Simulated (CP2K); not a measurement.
```cif
data_structure
_symmetry_space_group_name_H-M 'P 1'
_symmetry_Int_Tables_number 1
_cell_length_a 4.0000
_cell_length_b 4.0000
_cell_length_c 8.7503
_cell_angle_alpha 76.787
_cell_angle_beta 76.787
_cell_angle_gamma 60.000
_cell_volume 116.95
loop_
_atom_site_label
_atom_site_type_symbol
_atom_site_fract_x
_atom_site_fract_y
_atom_site_fract_z
_atom_site_occupancy
In1 In 0.90263 0.88154 0.33207 1
In2 In 0.98127 0.01686 0.00483 1
Se1 Se 0.15968 0.18013 0.48940 1
Se2 Se 0.38667 0.38690 0.85393 1
```

Space group P1; changed on purpose from its base cell (atoms moved at random by about 0.05 A); not relaxed (largest force 0.6 eV/Å); computed pressure about 3 GPa in this cell.

Level of theory: Kohn-Sham DFT of a periodic cell, PBE, GTH-PBE with UZH-TZVP basis in CP2K 2026.2.

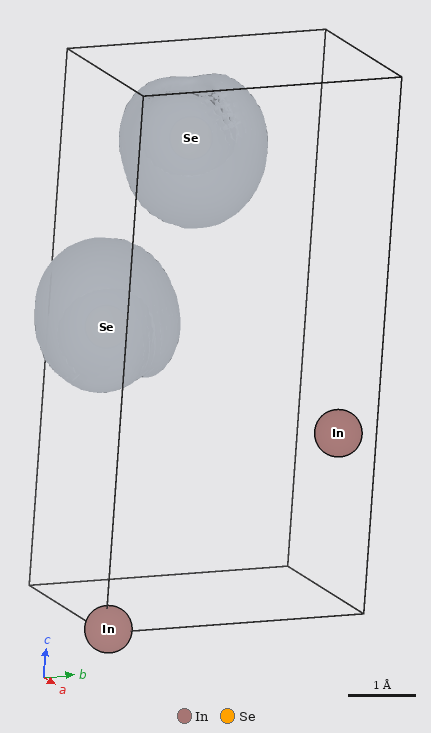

InSe. Isosurface of the ELF at 0.8 (grey), seen slightly off an axis. Core shells and regions of very low density are left out.

**Where are the electrons localised?**

The surface consists of two regions wrapped around Se (the valence shell of each), counted in one cell of 4 atoms. Regions shared between cells count once.

Values along the shortest contacts:
In–Se (2.57 Å): the ELF is about 0.50 at the midpoint. In–In (2.76 Å): the ELF reaches about 0.55 near the midpoint.

The PBE single point behind this (4 atoms in its input) needed 1.7 min on 2 MPI ranks of Arm Neoverse N1. Launch command: `OMP_NUM_THREADS=1 mpirun -n 2 cp2k.psmp -i inse_scf.inp -o inse_scf.out`. The host was shared, so the time is rough.
